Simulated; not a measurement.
# NiSe: density-of-states calculation (part 2 of 3)

The same run, continued: NiSe (P6₃/mmc, 4 atoms in the cell); DFT wPBEh, scalar-relativistic, plane waves, PAW, spin-polarised; cutoff 420 eV, 6×6×4 k-mesh, Gaussian smearing of 0.05 eV, collinear spins. The structure derives from an entry of the Crystallography Open Database.

Geometry of the input (Å; fractional positions):
```
3.7040  0.0000  0.0000
-1.8520  3.2078  0.0000
0.0000  0.0000  5.2333
Ni 0.0000  0.0000  0.0000
Ni 0.0000  0.0000  0.5000
Se 0.3333  0.6667  0.2500
Se 0.6667  0.3333  0.7500
```

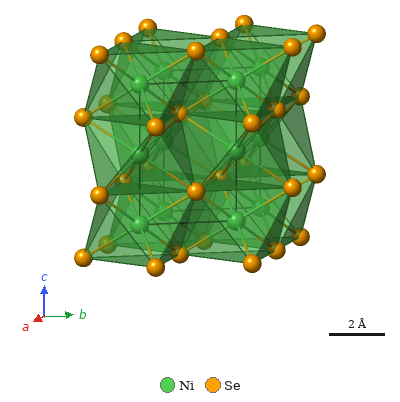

The structure as given in the input (polyhedral view of the cell of the calculation, seen slightly off an axis; polyhedra are completed across the faces of the cell). An atom can appear more than once, as a periodic image.

What the program printed, continued
```
SCF iter   1: F=—  HF=-22617.662658 eV  |F-HF|=—  |Δ(HF+E_count)|=         —  Δρ=2.90e-2 (↑2.90e-2 ↓2.38e-2)  dr2=1.40e0  dr2_m=5.21e-3  M=0.505 μB ∫|m|=0.511 μB  β_m=0.30  ethr=1.94e-3  ⟨swp⟩=2.1  Hψ=8070  notcnv=0
preconditioner: auto → none  [insulator: Δε(μ)=0.091 eV  Ē_g=14.639 eV  σ=0.050 eV  W_gap=0.63  n_scr=22 (ndim 8)  ℏωp=26.6 eV  f_vac=0.022  D(μ)=0.68/eV (n_scr^D=2)]
SCF iter   2: F=—  HF=-22617.709124 eV  |F-HF|=—  |Δ(HF+E_count)|=   4.65e-2  Δρ=2.80e-2 (↑1.71e-2 ↓2.80e-2)  dr2=9.27e-1  dr2_m=1.77e-2  M=0.528 μB ∫|m|=0.534 μB  β_m=0.24  ethr=1.94e-3  ⟨swp⟩=3.1  Hψ=4935  notcnv=0
SCF iter   3: F=—  HF=-22617.518541 eV  |F-HF|=—  |Δ(HF+E_count)|=   1.91e-1  Δρ=5.75e-3 (↑5.75e-3 ↓4.27e-3)  dr2=1.62e-2  dr2_m=9.36e-3  M=0.514 μB ∫|m|=0.520 μB  β_m=0.38  ethr=1.30e-3  ⟨swp⟩=3.0  Hψ=4215  notcnv=0
Mixer restart at iter 3: flushing history
SCF iter   4: F=—  HF=-22617.514289 eV  |F-HF|=—  |Δ(HF+E_count)|=   4.25e-3  Δρ=1.57e-3 (↑1.57e-3 ↓1.29e-3)  dr2=7.82e-3  dr2_m=8.67e-4  M=0.514 μB ∫|m|=0.523 μB  β_m=0.56  ethr=1.45e-5  ⟨swp⟩=3.2  Hψ=4995  notcnv=0
SCF iter   5: F=—  HF=-22617.514101 eV  |F-HF|=—  |Δ(HF+E_count)|=   1.89e-4  Δρ=1.12e-3 (↑1.12e-3 ↓4.82e-4)  dr2=7.84e-3  dr2_m=2.54e-4  M=0.514 μB ∫|m|=0.524 μB  β_m=0.78  ethr=6.85e-7  ⟨swp⟩=3.2  Hψ=4305  notcnv=0
SCF iter   6: F=—  HF=-22617.531340 eV  |F-HF|=—  |Δ(HF+E_count)|=   1.72e-2  Δρ=5.36e-3 (↑4.28e-4 ↓5.36e-3)  dr2=1.74e-2  dr2_m=3.76e-3  M=0.520 μB ∫|m|=0.560 μB  β_m=0.78  ethr=5.33e-7  ⟨swp⟩=4.5  Hψ=6172  notcnv=0
SCF iter   7: F=—  HF=-22617.557772 eV  |F-HF|=—  |Δ(HF+E_count)|=   2.64e-2  Δρ=9.87e-3 (↑9.87e-3 ↓9.72e-3)  dr2=1.88e-1  dr2_m=1.77e-5  M=0.516 μB ∫|m|=0.557 μB  β_m=0.49  ethr=5.33e-7  ⟨swp⟩=5.0  Hψ=6760  notcnv=0  recentre
SCF iter   8: F=—  HF=-22617.530685 eV  |F-HF|=—  |Δ(HF+E_count)|=   2.71e-2  Δρ=3.40e-3 (↑8.66e-4 ↓3.40e-3)  dr2=1.08e-2  dr2_m=9.40e-4  M=0.523 μB ∫|m|=0.567 μB  β_m=0.51  ethr=5.33e-7  ⟨swp⟩=5.0  Hψ=6660  notcnv=0
SCF iter   9: F=—  HF=-22617.529691 eV  |F-HF|=—  |Δ(HF+E_count)|=   9.93e-4  Δρ=6.85e-4 (↑1.25e-4 ↓6.85e-4)  dr2=2.76e-3  dr2_m=4.84e-5  M=0.524 μB ∫|m|=0.571 μB  β_m=0.55  ethr=5.33e-7  ⟨swp⟩=4.0  Hψ=4785  notcnv=0
SCF iter  10: F=—  HF=-22617.536007 eV  |F-HF|=—  |Δ(HF+E_count)|=   6.32e-3  Δρ=3.00e-3 (↑1.60e-3 ↓3.00e-3)  dr2=2.38e-3  dr2_m=2.96e-3  M=0.554 μB ∫|m|=0.621 μB  β_m=0.39  ethr=4.36e-7  ⟨swp⟩=4.1  Hψ=4632  notcnv=0
SCF iter  11: F=—  HF=-22617.536223 eV  |F-HF|=—  |Δ(HF+E_count)|=   2.15e-4  Δρ=8.32e-4 (↑8.25e-4 ↓8.32e-4)  dr2=1.37e-3  dr2_m=3.86e-4  M=0.559 μB ∫|m|=0.631 μB  β_m=0.68  ethr=4.36e-7  ⟨swp⟩=3.5  Hψ=3819  notcnv=0
SCF iter  12: F=—  HF=-22617.536274 eV  |F-HF|=—  |Δ(HF+E_count)|=   5.08e-5  Δρ=6.21e-5 (↑6.21e-5 ↓4.92e-5)  dr2=1.58e-3  dr2_m=1.09e-6  M=0.563 μB ∫|m|=0.637 μB  β_m=0.81  ethr=1.37e-8  ⟨swp⟩=4.0  Hψ=5597  notcnv=0
SCF iter  13: F=—  HF=-22617.540229 eV  |F-HF|=—  |Δ(HF+E_count)|=   3.96e-3  Δρ=3.09e-3 (↑2.61e-3 ↓3.09e-3)  dr2=2.63e-3  dr2_m=4.55e-3  M=0.623 μB ∫|m|=0.696 μB  β_m=0.24  ethr=2.94e-9  ⟨swp⟩=5.0  Hψ=7134  notcnv=0
SCF iter  14: F=—  HF=-22617.540513 eV  |F-HF|=—  |Δ(HF+E_count)|=   2.83e-4  Δρ=2.12e-3 (↑2.09e-3 ↓2.12e-3)  dr2=2.80e-3  dr2_m=2.46e-3  M=0.631 μB ∫|m|=0.702 μB  β_m=0.91  ethr=2.94e-9  ⟨swp⟩=4.5  Hψ=6047  notcnv=0
SCF iter  15: F=—  HF=-22617.540897 eV  |F-HF|=—  |Δ(HF+E_count)|=   3.85e-4  Δρ=3.89e-4 (↑2.45e-4 ↓3.89e-4)  dr2=4.12e-3  dr2_m=5.59e-5  M=0.650 μB ∫|m|=0.721 μB  β_m=0.86  ethr=2.94e-9  ⟨swp⟩=5.0  Hψ=6961  notcnv=0
SCF iter  16: F=—  HF=-22617.548538 eV  |F-HF|=—  |Δ(HF+E_count)|=   7.64e-3  Δρ=5.04e-3 (↑3.72e-3 ↓5.04e-3)  dr2=6.58e-3  dr2_m=1.08e-2  M=0.758 μB ∫|m|=0.815 μB  β_m=0.34  ethr=2.94e-9  ⟨swp⟩=5.0  Hψ=7221  notcnv=0
SCF iter  17: F=—  HF=-22617.549063 eV  |F-HF|=—  |Δ(HF+E_count)|=   5.24e-4  Δρ=3.66e-3 (↑2.46e-3 ↓3.66e-3)  dr2=7.19e-3  dr2_m=5.17e-3  M=0.767 μB ∫|m|=0.833 μB  β_m=0.93  ethr=2.94e-9  ⟨swp⟩=4.9  Hψ=7151  notcnv=0
SCF iter  18: F=—  HF=-22617.550198 eV  |F-HF|=—  |Δ(HF+E_count)|=   1.14e-3  Δρ=4.97e-4 (↑3.45e-4 ↓4.97e-4)  dr2=1.08e-2  dr2_m=9.19e-5  M=0.809 μB ∫|m|=0.863 μB  β_m=0.97  ethr=2.94e-9  ⟨swp⟩=5.0  Hψ=7548  notcnv=0
SCF iter  19: F=—  HF=-22617.570234 eV  |F-HF|=—  |Δ(HF+E_count)|=   2.00e-2  Δρ=1.02e-2 (↑6.76e-3 ↓1.02e-2)  dr2=3.84e-2  dr2_m=4.03e-2  M=1.030 μB ∫|m|=1.070 μB  β_m=0.21  ethr=2.94e-9  ⟨swp⟩=5.2  Hψ=7843  notcnv=0
SCF iter  20: F=—  HF=-22617.571086 eV  |F-HF|=—  |Δ(HF+E_count)|=   8.51e-4  Δρ=9.15e-3 (↑5.74e-3 ↓9.15e-3)  dr2=4.09e-2  dr2_m=3.02e-2  M=1.036 μB ∫|m|=1.076 μB  β_m=0.37  ethr=2.94e-9  ⟨swp⟩=5.0  Hψ=7568  notcnv=0
SCF iter  21: F=—  HF=-22617.575542 eV  |F-HF|=—  |Δ(HF+E_count)|=   4.46e-3  Δρ=3.27e-3 (↑1.77e-3 ↓3.27e-3)  dr2=4.34e-2  dr2_m=3.26e-3  M=1.091 μB ∫|m|=1.136 μB  β_m=0.55  ethr=2.94e-9  ⟨swp⟩=5.2  Hψ=8162  notcnv=0
SCF iter  22: F=—  HF=-22617.576149 eV  |F-HF|=—  |Δ(HF+E_count)|=   6.07e-4  Δρ=2.37e-3 (↑6.66e-4 ↓2.37e-3)  dr2=4.38e-2  dr2_m=5.03e-4  M=1.096 μB ∫|m|=1.143 μB  β_m=0.41  ethr=2.94e-9  ⟨swp⟩=5.1  Hψ=8109  notcnv=0
SCF iter  23: F=—  HF=-22617.644654 eV  |F-HF|=—  |Δ(HF+E_count)|=   6.85e-2  Δρ=2.05e-2 (↑1.33e-2 ↓2.05e-2)  dr2=1.46e-1  dr2_m=1.60e-1  M=1.587 μB ∫|m|=1.610 μB  β_m=0.12  ethr=2.94e-9  ⟨swp⟩=5.9  Hψ=8308  notcnv=0
SCF iter  24: F=—  HF=-22617.649263 eV  |F-HF|=—  |Δ(HF+E_count)|=   4.61e-3  Δρ=1.41e-2 (↑1.18e-2 ↓1.41e-2)  dr2=1.02e-1  dr2_m=9.23e-2  M=1.573 μB ∫|m|=1.601 μB  β_m=0.29  ethr=2.94e-9  ⟨swp⟩=5.6  Hψ=8582  notcnv=0
SCF iter  25: F=—  HF=-22617.655825 eV  |F-HF|=—  |Δ(HF+E_count)|=   6.56e-3  Δρ=9.47e-3 (↑9.47e-3 ↓7.38e-3)  dr2=1.10e-1  dr2_m=3.77e-2  M=1.602 μB ∫|m|=1.636 μB  β_m=0.85  ethr=2.94e-9  ⟨swp⟩=5.3  Hψ=8583  notcnv=0
SCF iter  26: F=—  HF=-22617.661319 eV  |F-HF|=—  |Δ(HF+E_count)|=   5.49e-3  Δρ=2.41e-3 (↑2.41e-3 ↓8.03e-4)  dr2=1.40e-1  dr2_m=6.54e-4  M=1.712 μB ∫|m|=1.740 μB  β_m=0.81  ethr=2.94e-9  ⟨swp⟩=5.4  Hψ=8566  notcnv=0
SCF iter  27: F=—  HF=-22617.824692 eV  |F-HF|=—  |Δ(HF+E_count)|=   1.63e-1  Δρ=1.61e-2 (↑9.23e-3 ↓1.61e-2)  dr2=7.65e-2  dr2_m=8.93e-2  M=1.965 μB ∫|m|=2.002 μB  β_m=0.78  ethr=2.94e-9  ⟨swp⟩=6.0  Hψ=8874  notcnv=0
SCF iter  28: F=—  HF=-22617.828325 eV  |F-HF|=—  |Δ(HF+E_count)|=   3.63e-3  Δρ=1.00e-3 (↑1.00e-3 ↓4.31e-4)  dr2=3.61e-2  dr2_m=2.22e-4  M=1.985 μB ∫|m|=2.028 μB  β_m=0.77  ethr=2.94e-9  ⟨swp⟩=5.7  Hψ=8916  notcnv=0
SCF iter  29: F=—  HF=-22617.911802 eV  |F-HF|=—  |Δ(HF+E_count)|=   8.35e-2  Δρ=1.89e-2 (↑9.15e-3 ↓1.89e-2)  dr2=1.68e-1  dr2_m=1.07e-1  M=2.356 μB ∫|m|=2.392 μB  β_m=0.77  ethr=2.94e-9  ⟨swp⟩=5.9  Hψ=8561  notcnv=0
SCF iter  30: F=—  HF=-22617.908966 eV  |F-HF|=—  |Δ(HF+E_count)|=   2.84e-3  Δρ=7.28e-4 (↑7.28e-4 ↓7.15e-4)  dr2=5.91e-2  dr2_m=2.29e-4  M=2.317 μB ∫|m|=2.360 μB  β_m=0.72  ethr=2.94e-9  ⟨swp⟩=5.9  Hψ=9034  notcnv=0
SCF iter  31: F=—  HF=-22617.994561 eV  |F-HF|=—  |Δ(HF+E_count)|=   8.56e-2  Δρ=1.90e-2 (↑7.78e-3 ↓1.90e-2)  dr2=1.69e-1  dr2_m=9.68e-2  M=2.673 μB ∫|m|=2.711 μB  β_m=0.72  ethr=2.94e-9  ⟨swp⟩=5.8  Hψ=8402  notcnv=0
SCF iter  32: F=-22617.987730 eV  HF=-22617.987802 eV  |F-HF|=7.16e-5  |Δ(HF+E_count)|=   6.76e-3  Δρ=4.04e-4 (↑2.94e-4 ↓4.04e-4)  dr2=4.78e-2  dr2_m=3.83e-5  M=2.628 μB ∫|m|=2.670 μB  ethr=2.94e-9  ⟨swp⟩=5.9  Hψ=9112  notcnv=0
SCF 2 stopped early in 32 iterations: F = -22617.987730 eV  dr2 = 4.78e-2
[... from here on the iterations of each SCF are left out, up to the last one ...]
hybrid outer 1: dexx = +1.967e0 eV, tail = 1.99e-1 eV
Exchange kernel: α = 0.2500, screened, ω = 0.2079 Å⁻¹, Wigner–Seitz truncation, v(0) = 1046.1745 eV·Å³, q-mesh 6×6×4, nearest image of the exchange supercell L = 20.93 Å, pair-density grid 15×15×24, without the augmentation charges, whose exchange is taken in its separable form by FFT convolution over the k-point mesh (sized by the pseudopotential files, 24×24×36 at the most), smooth part of the exact exchange by density-matrix convolution
Frozen-core exchange: fock
preconditioner: auto → Kerker (q_TF=auto, 2.769 Å⁻¹)  [metal: Δε(μ)=0.018 eV  Ē_g=14.917 eV  σ=0.050 eV  W_gap=0.20  n_scr=22 (ndim 8)  ℏωp=26.6 eV  f_vac=0.023  D(μ)=3.40/eV (n_scr^D=34)]
spin=Collinear: Kerker preconditioning applied to the charge; magnetization (m = ρ↑ − ρ↓) channel mixes plain (no charge-response kernel on spin).
SCF 3 converged in 14 iterations: F = -22618.074380 eV  dr2 = 4.31e-12
  Residual-converged pass: ⟨swp⟩=4.0  Hψ=5995  notcnv=0  max |occ|·‖R‖ = 9.8e-9 eV (tolerance 1.0e-8 eV)  dr2=5.45e-12  dr2_m=1.19e-12  dr2_onsite=2.16e-12  max |Δocc| = 6.0e-13
hybrid outer 2: dexx = +4.168e-2 eV, tail = 4.04e-1 eV, Δε = 3.94e-1 eV (about 1.74e0 eV left of the loop's levels)
Exchange kernel: α = 0.2500, screened, ω = 0.2079 Å⁻¹, Wigner–Seitz truncation, v(0) = 1046.1745 eV·Å³, q-mesh 6×6×4, nearest image of the exchange supercell L = 20.93 Å, pair-density grid 15×15×24, without the augmentation charges, whose exchange is taken in its separable form by FFT convolution over the k-point mesh (sized by the pseudopotential files, 24×24×36 at the most), smooth part of the exact exchange by density-matrix convolution
Frozen-core exchange: fock
preconditioner: auto → Kerker (q_TF=auto, 2.769 Å⁻¹)  [metal: Δε(μ)=0.026 eV  Ē_g=15.042 eV  σ=0.050 eV  W_gap=0.28  n_scr=22 (ndim 8)  ℏωp=26.6 eV  f_vac=0.023  D(μ)=1.20/eV (n_scr^D=2)]
spin=Collinear: Kerker preconditioning applied to the charge; magnetization (m = ρ↑ − ρ↓) channel mixes plain (no charge-response kernel on spin).
preconditioner: auto → none  [insulator: Δε(μ)=0.081 eV  Ē_g=15.107 eV  σ=0.050 eV  W_gap=0.73  n_scr=22 (ndim 8)  ℏωp=26.6 eV  f_vac=0.023  D(μ)=2.40/eV (n_scr^D=22)]
SCF 4 converged in 10 iterations: F = -22618.161793 eV  dr2 = 3.68e-11
  Residual-converged pass: ⟨swp⟩=3.0  Hψ=4105  notcnv=0  max |occ|·‖R‖ = 2.1e-6 eV (tolerance 2.1e-6 eV)  dr2=3.84e-11  dr2_m=1.17e-10  dr2_onsite=1.16e-10  max |Δocc| = 4.0e-12
hybrid outer 3: dexx = +5.568e-2 eV, tail = inf eV, magnetization grown 1.1055 times (not accepted), Δε = 4.62e-1 eV (about 1.87e0 eV left of the loop's levels), ΔF = 2.31e-17 eV/Å (tail inf)
Exchange kernel: α = 0.2500, screened, ω = 0.2079 Å⁻¹, Wigner–Seitz truncation, v(0) = 1046.1745 eV·Å³, q-mesh 6×6×4, nearest image of the exchange supercell L = 20.93 Å, pair-density grid 15×15×24, without the augmentation charges, whose exchange is taken in its separable form by FFT convolution over the k-point mesh (sized by the pseudopotential files, 24×24×36 at the most), smooth part of the exact exchange by density-matrix convolution
Frozen-core exchange: fock
preconditioner: auto → Kerker (q_TF=auto, 2.769 Å⁻¹)  [metal: Δε(μ)=0.027 eV  Ē_g=15.182 eV  σ=0.050 eV  W_gap=0.28  n_scr=22 (ndim 8)  ℏωp=26.6 eV  f_vac=0.023  D(μ)=1.45/eV (n_scr^D=8)]
spin=Collinear: Kerker preconditioning applied to the charge; magnetization (m = ρ↑ − ρ↓) channel mixes plain (no charge-response kernel on spin).
preconditioner: auto → none  [insulator: Δε(μ)=0.078 eV  Ē_g=15.234 eV  σ=0.050 eV  W_gap=0.69  n_scr=22 (ndim 8)  ℏωp=26.6 eV  f_vac=0.023  D(μ)=1.44/eV (n_scr^D=8)]
SCF 5 converged in 10 iterations: F = -22618.248768 eV  dr2 = 1.26e-11
  Residual-converged pass: ⟨swp⟩=3.0  Hψ=3746  notcnv=0  max |occ|·‖R‖ = 2.1e-6 eV (tolerance 2.1e-6 eV)  dr2=1.31e-11  dr2_m=3.71e-11  dr2_onsite=1.13e-10  max |Δocc| = 3.3e-12
hybrid outer 4: dexx = +2.053e-2 eV, tail = inf eV, magnetization grown 1.0535 times (not accepted), Δε = 3.45e-1 eV (about 1.66e0 eV left of the loop's levels), ΔF = 1.39e-17 eV/Å (tail inf)
Exchange kernel: α = 0.2500, screened, ω = 0.2079 Å⁻¹, Wigner–Seitz truncation, v(0) = 1046.1745 eV·Å³, q-mesh 6×6×4, nearest image of the exchange supercell L = 20.93 Å, pair-density grid 15×15×24, without the augmentation charges, whose exchange is taken in its separable form by FFT convolution over the k-point mesh (sized by the pseudopotential files, 24×24×36 at the most), smooth part of the exact exchange by density-matrix convolution
Frozen-core exchange: fock
preconditioner: auto → Kerker (q_TF=auto, 2.769 Å⁻¹)  [metal: Δε(μ)=0.022 eV  Ē_g=15.286 eV  σ=0.050 eV  W_gap=0.25  n_scr=22 (ndim 8)  ℏωp=26.6 eV  f_vac=0.023  D(μ)=0.94/eV (n_scr^D=2)]
spin=Collinear: Kerker preconditioning applied to the charge; magnetization (m = ρ↑ − ρ↓) channel mixes plain (no charge-response kernel on spin).
SCF 6 converged in 10 iterations: F = -22618.282228 eV  dr2 = 4.80e-10
  Residual-converged pass: ⟨swp⟩=3.0  Hψ=4356  notcnv=0  max |occ|·‖R‖ = 2.0e-6 eV (tolerance 2.1e-6 eV)  dr2=5.32e-10  dr2_m=1.92e-11  dr2_onsite=5.68e-10  max |Δocc| = 5.7e-11
hybrid outer 5: dexx = +8.446e-3 eV, tail = 5.11e-2 eV, magnetization grown 1.0293 times (not accepted), Δε = 2.03e-1 eV (about 6.14e-1 eV left of the loop's levels), ΔF = 3.24e-17 eV/Å (tail 3.84e-16)
Exchange kernel: α = 0.2500, screened, ω = 0.2079 Å⁻¹, Wigner–Seitz truncation, v(0) = 1046.1745 eV·Å³, q-mesh 6×6×4, nearest image of the exchange supercell L = 20.93 Å, pair-density grid 15×15×24, without the augmentation charges, whose exchange is taken in its separable form by FFT convolution over the k-point mesh (sized by the pseudopotential files, 24×24×36 at the most), smooth part of the exact exchange by density-matrix convolution
Frozen-core exchange: fock
preconditioner: auto → none  [insulator: Δε(μ)=0.133 eV  Ē_g=15.343 eV  σ=0.050 eV  W_gap=0.52  n_scr=22 (ndim 8)  ℏωp=26.6 eV  f_vac=0.023  D(μ)=1.27/eV (n_scr^D=2)]
preconditioner: auto → Kerker (q_TF=auto, 2.769 Å⁻¹)  [metal: Δε(μ)=0.030 eV  Ē_g=15.380 eV  σ=0.050 eV  W_gap=0.33  n_scr=22 (ndim 8)  ℏωp=26.6 eV  f_vac=0.023  D(μ)=0.92/eV (n_scr^D=2)]
spin=Collinear: Kerker preconditioning applied to the charge; magnetization (m = ρ↑ − ρ↓) channel mixes plain (no charge-response kernel on spin).
SCF 7 converged in 9 iterations: F = -22618.295209 eV  dr2 = 3.69e-9
  Residual-converged pass: ⟨swp⟩=3.0  Hψ=4272  notcnv=0  max |occ|·‖R‖ = 2.1e-6 eV (tolerance 2.1e-6 eV)  dr2=3.38e-9  dr2_m=3.79e-10  dr2_onsite=8.58e-10  max |Δocc| = 1.8e-11
hybrid outer 6: dexx = +1.854e-3 eV, tail = 8.07e-3 eV, magnetization grown 1.0139 times (not accepted), Δε = 1.18e-1 eV (about 2.59e-1 eV left of the loop's levels), ΔF = 3.70e-17 eV/Å (tail 3.19e-16)
```

Run time: the wPBEh single point behind this (4 atoms in its input) needed 2.2 min (wall time) on 4 threads of Arm Neoverse V2, with a peak memory of 2 GiB. Launch command: `dft run input.yaml --threads 4 --pin off --max-ram 8192MiB --backend cpu --events-out ev --progress --plain --runs-dir out`. The host was shared, and the program was a development build.
